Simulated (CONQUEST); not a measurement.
## K₂S: 7 runs along one coordinate

System: K₂S (Fm-3m, 6 atoms in the cell).
Method: Kohn-Sham DFT of a periodic cell, PBEsol, PseudoDojo NC PBEsol, no spin polarisation (CONQUEST 1.3).

The 7 runs differ only in the geometry, by an even scaling of the cell at fixed fractional positions. The structure derives from a Materials Project entry.

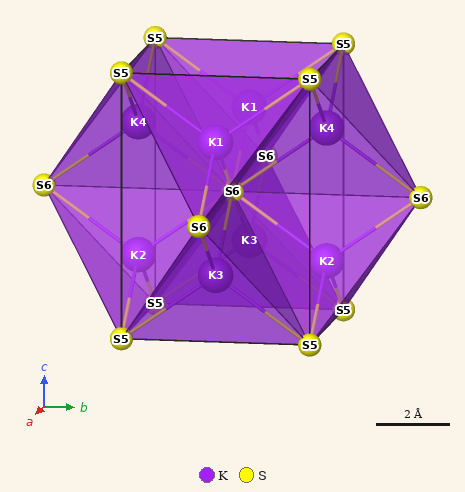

Figure 1. The structure of run 4 (polyhedral view of the cell of the calculation, seen slightly off an axis; polyhedra are completed across the faces of the cell; atoms are numbered from 1 in the order of the input). An atom can appear more than once, as a periodic image.

### Input of run 4
```
IO.Title K2S
IO.Coordinates coords.dat
IO.FractionalAtomicCoords T
IO.Iprint 2
IO.Iprint_init 1
General.NumberOfSpecies 2
General.PseudopotentialType hamann
AtomMove.TypeOfRun static
AtomMove.FullStress T
Grid.PointsAlongX 60
Grid.PointsAlongY 60
Grid.PointsAlongZ 72
DM.SolutionMethod diagon
Diag.MPMesh T
Diag.GammaCentred T
Diag.MPMeshX 5
Diag.MPMeshY 5
Diag.MPMeshZ 4
Diag.kT 0.00183747
minE.SCTolerance 1e-6
SC.MaxIters 100
IO.AtomChargeOutput T
%block ChemicalSpeciesLabel
1 39.100 K
2 32.070 S
%endblock
```

Command:
```bash
OMP_NUM_THREADS=1 Conquest
```

Lattice vectors (Å) and fractional positions of run 4:
```
   5.242404    0.000000    0.000000
   0.000000    5.242404    0.000000
   0.000000    0.000000    7.413879
K   0.000000  0.500000  0.750000
K   0.500000  0.000000  0.250000
K   0.000000  0.500000  0.250000
K   0.500000  0.000000  0.750000
S   0.000000  0.000000  0.000000
S   0.500000  0.500000  0.500000
```

Run 2 has the same physical settings and fractional positions; its lattice vectors (Å) are:
```
   5.171552    0.000000    0.000000
   0.000000    5.171552    0.000000
   0.000000    0.000000    7.313679
```

### Results, with one run withheld

| run | volume per atom (Å³) | free energy per atom, from the lowest run given (meV) | pressure (GPa) | gap on the mesh (eV) |
| --- | --- | --- | --- | --- |
| 1 | 31.921 | 1.81 | 0.70 | 2.51 |
| 2 | 32.601 | ? | ? | ? |
| 3 | 33.280 | 0.00 | −0.20 | 2.39 |
| 4 | 33.959 | 1.41 | −0.58 | 2.34 |
| 5 | 34.638 | 4.73 | −0.98 | 2.29 |
| 6 | 35.317 | 9.66 | −1.27 | 2.23 |
| 7 | 35.997 | 15.37 | −1.47 | 2.18 |

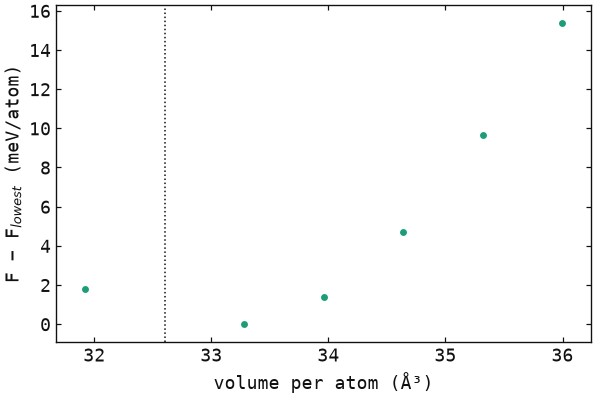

Figure 2. Free energy per atom of the runs given; the dotted line marks run 2.

What should run 2 give?

A cubic polynomial in V^(−2/3) (the Birch–Murnaghan form), fitted to the 6 runs given, misses them by at most 0.19 meV per atom. With x = V^(−2/3) − 0.09502 Å⁻², it reads F = 2.2829 − 2306.9 x + 5.0922e+05 x² − 8.4624e+05 x³ (meV per atom). At run 2 it gives −0.10 meV per atom, and the run itself gives −0.20. The slope of the fit gives a pressure −dF/dV of 0.22 GPa there, and the run prints 0.12 GPa. The two needn't agree exactly: the fit is approximate, and the printed stress carries an error of its own. The fit has its minimum at 32.949 Å³ per atom, where V d²F/dV² gives 20.6 GPa: the bulk modulus at this level, since symmetry fixes the shape and the positions. The gap on the mesh goes, without turning, from 2.51 eV in run 1 to 2.18 eV in run 7; run 2 has 2.45 eV. These are gaps of this functional on this mesh, which can miss the band edges; they aren't the measured gap.

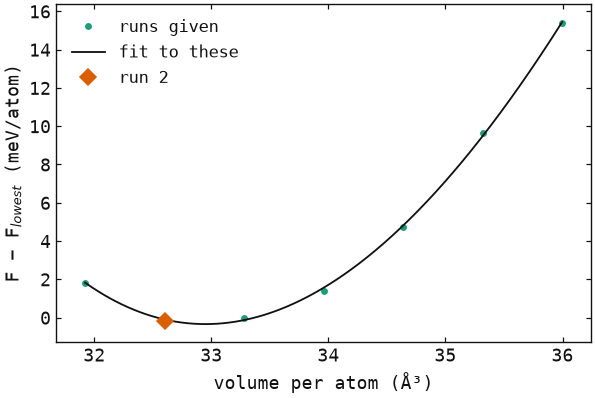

Figure 3. The fit and the withheld run.

### Some lines of the output (run 2)
```
[...]
      Using Fermi-Dirac smearing
          DFT Total Energy                 :      -142.119817417854932 Ha
          DFT Total Energy                 :      -142.217797085479589 Ha
          DFT Total Energy                 :      -142.229901070226333 Ha
          DFT Total Energy                 :      -142.230011266538668 Ha
          DFT Total Energy                 :      -142.230046646245995 Ha
          DFT Total Energy                 :      -142.230052717699209 Ha
          DFT Total Energy                 :      -142.230052957292344 Ha
      |* DFT total energy        =      -142.230052957292344 Ha
    force: Average pressure:      0.11680515 GPa
```

Notes: With a small basis of atomic orbitals these values can differ much from converged plane-wave results.

Timing: 7 timed runs behind this (PBEsol equation of state) needed 1.9 to 2.1 min of wall time each (median 2 min), on one thread of Intel Xeon 6975P-C (Granite Rapids). The hosts were shared with other jobs, which can slow a run.
